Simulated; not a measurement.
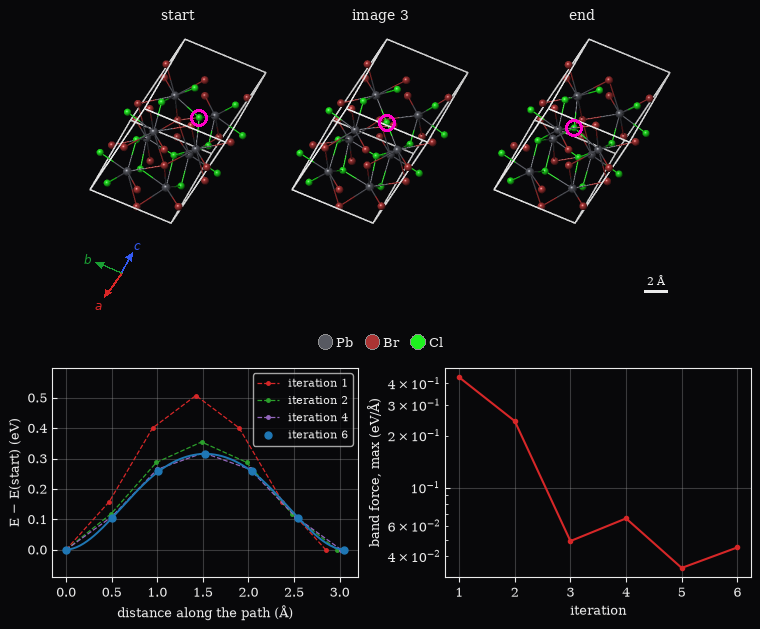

NEB run on a defect cell of composition Pb$_{8}$Br$_{8}$Cl$_{7}$ (cell charge +1) with a Cl vacancy (23 atoms in the cell). Images are numbered from 0 (start) to 6 (end). The plot follows the band through its iterations. The picture is a ball-and-stick view of the reduced simulation cell (origin moved), seen from a free direction. The moving atom is ringed, with any periodic copies. Lengths and directions refer to the drawn axes. Bonds to atoms that aren't drawn are left out.

Method: DFT PBEsol, scalar-relativistic, plane waves, PAW. Run with plane-wave cutoff 420 eV; k-point mesh 4 × 4 × 4; Gaussian smearing 0.05 eV; 5 movable images; climbing image; force threshold 0.05 eV/Å; iteration limit 60.

**How did the profile develop, and is the result final?**

The run is converged, with reservations. The band converged in 6 iterations. The largest component of the band force went from 0.43 to 0.045 eV/Å. The climbing image converged on the top of the path. Its curvatures weren't checked. The first iteration put the highest image at 0.51 eV. The two ends have the same energy, and the highest point, image 3, lies 0.32 eV above the start.

Limits of the set-up: the cell is charged, on a uniform background, and energies carry no finite-size correction.

Cost: 10 min on 4 threads of AMD EPYC 9R45 96-Core Processor (Zen 5), on a shared host, peak memory 8.7 GiB.
